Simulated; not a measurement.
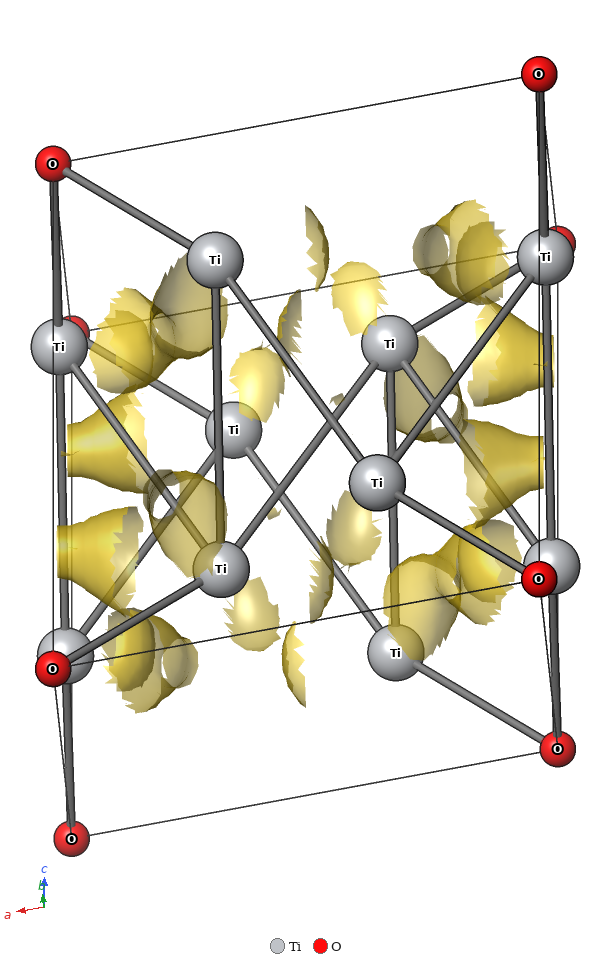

Figure 1: Ti6O. Where the hole sits when 0.5 electron is taken from the 7-atom cell of the calculation (uniform compensating background, atoms fixed); the change of density for each carrier, counted positive where the carrier is: yellow surfaces at +0.015, none at −0.015 1/Å³, in the conventional cell seen at an oblique angle (the regions close to the nuclei are left out). Cores are masked to 1.0 Å (Ti) and 0.6 Å (O).

Space group P-31m; not relaxed (largest force 0.6 eV/Å); the calculation finds a residual pressure of about 5 GPa at this fixed cell. Effective Hubbard U: 4.0 eV on Ti d.

Computed with DFT PBE+U, scalar-relativistic, plane waves, PAW.

In a PAW calculation such maps are meaningful between the atoms, not at the nuclei.

Question: Describe the change of density.

Answer: Summed over atomic cells sized by the Bader volumes, the hole divides as Ti about 95 % and O little; these cells fill 90 % (Ti) and 10 % (O) of the volume. Over the whole cell, outside the cores, it is densest at the edge of the masked core of Ti. The counter-flow of charge adds up to under 0.1 e for each carrier. These are shares of the net change, screening included; the states that take the carrier can be more concentrated. This is very heavy doping, far beyond the dilute limit.

Run times: 83 s (hole) and 99 s (base cell), on 2 threads of Arm Neoverse N1, on a shared host.
